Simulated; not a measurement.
SrWO4

Input file:

```
crystal:
  lattice:
    - [3.9186685584, -6.1253247108, -0.0118239105]
    - [3.9186685584, 6.1253247108, -0.0118239105]
    - [-3.9065222201, 0.0, 3.9309426637]
  atoms:
    - { symbol: Sr, position: [0.8749929027, 0.1250070973, 0.75] }
    - { symbol: Sr, position: [0.1250070973, 0.8749929027, 0.25] }
    - { symbol: W, position: [0.3750172342, 0.6249827658, 0.75] }
    - { symbol: W, position: [0.6249827658, 0.3750172342, 0.25] }
    - { symbol: O, position: [0.5697881627, 0.156379554, 0.3497373424] }
    - { symbol: O, position: [0.843620446, 0.4302118373, 0.1502626576] }
    - { symbol: O, position: [0.4302118373, 0.843620446, 0.6502626576] }
    - { symbol: O, position: [0.156379554, 0.5697881627, 0.8497373424] }
    - { symbol: O, position: [0.2200741566, 0.3066339248, 0.3764309375] }
    - { symbol: O, position: [0.6933660752, 0.7799258434, 0.1235690625] }
    - { symbol: O, position: [0.7799258434, 0.6933660752, 0.6235690625] }
    - { symbol: O, position: [0.3066339248, 0.2200741566, 0.8764309375] }
basis:
  ecutwfc: 420
kpoints:
  mp_grid: { grid: [6, 6, 6] }
hamiltonian:
  xc: pbe
scf:
  occupations: { method: gaussian, width: 0.02 }
output:
  forces: true
  stress: true
  eigenvalues: true
  write_density: true
  write_potential: true
  elf: true
  volumetric_format: npy
relax:
  adjacent_minimum: "off"
  f_tol: 0.01
  max_steps: 30
  cell: { stress_tol: 0.1, fix: [volume] }
```

Command:

```sh
dft run input.yaml --threads 4 --pin off --max-ram 10240MiB --backend cpu --events-out ev --progress --plain --runs-dir out
```

Below, planes, directions and counts refer to the conventional cell (a = 5.54 Å, b = 5.54 Å, c = 12.28 Å, α = 90.00°, β = 90.00°, γ = 90.00°).

The fields are those of the relaxed geometry.

Space group I4₁/a; changed on purpose from its base cell (volume × 1.03, shape and atoms relaxed).

These are results of an electronic-structure code, DFT PBE, scalar-relativistic, plane waves, PAW, not measurements.

In a PAW calculation such maps are meaningful between the atoms, not at the nuclei.

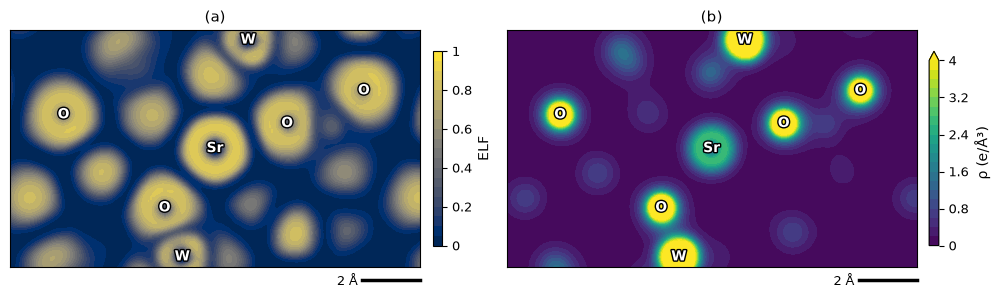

Figure 1. (a) electron localisation function; (b) valence electron density on the (111) plane of the conventional cell.

Question: Read the bonding off the picture.

Answer:
- The section cuts through Sr, W and O sites.
- Atoms just off the plane (Sr, 0.9 Å away, W, 0.9 Å away and O, 0.7 Å away) can leave unmarked features too.
- W–O (1.80 Å): ρ is about 1.5 e/Å³ halfway; the ELF peaks at about 0.75 in the valence shell of O, 0.6 Å from its nucleus, and drops to about 0.30 between the two atoms.
- Sr–O (2.64 Å): ρ at the midpoint is about 0.18 e/Å³; the ELF is about 0.05 at the midpoint; a closed-shell, largely ionic contact.
- Sr–O (2.69 Å): ρ is about 0.16 e/Å³ halfway; the ELF is about 0.05 at the midpoint; a largely ionic contact.
- Between the atoms the lowest density in this plane is 0.01 e/Å³.
- The features right at Sr and W lie inside the PAW spheres, where the map follows smoothed inner orbitals and isn't to be read closely.

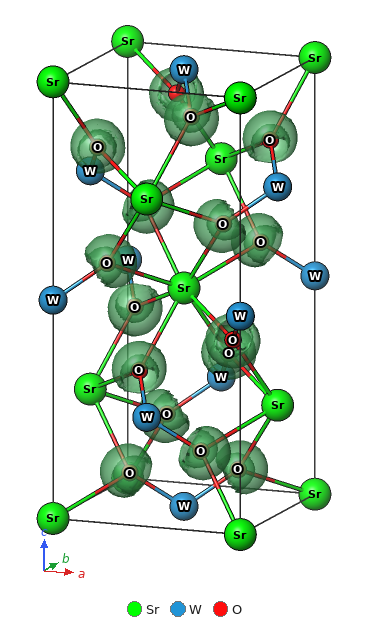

Figure 2. Isosurface of the ELF at 0.8 (green), seen slightly off an axis. Core shells and regions of very low density are left out. Sticks mark near contacts.

Question: What do the ELF domains correspond to?

Answer: At this value the surface marks out 16 regions wrapped around O (the valence shell of each), counted in one cell of 24 atoms. Regions shared between cells count once.

Question: Metal or insulator at this level of theory?

Answer: It is gapped, with a Kohn–Sham gap of 4.5 eV on the k-point mesh, an upper bound to the gap of this method.

Timing: the PBE fixed-volume relaxation behind this (12 atoms in its input) took 2.5 min of wall time on 4 threads of Arm Neoverse N1, with a peak memory of 0.96 GiB. The host was shared, and the program was a development build.
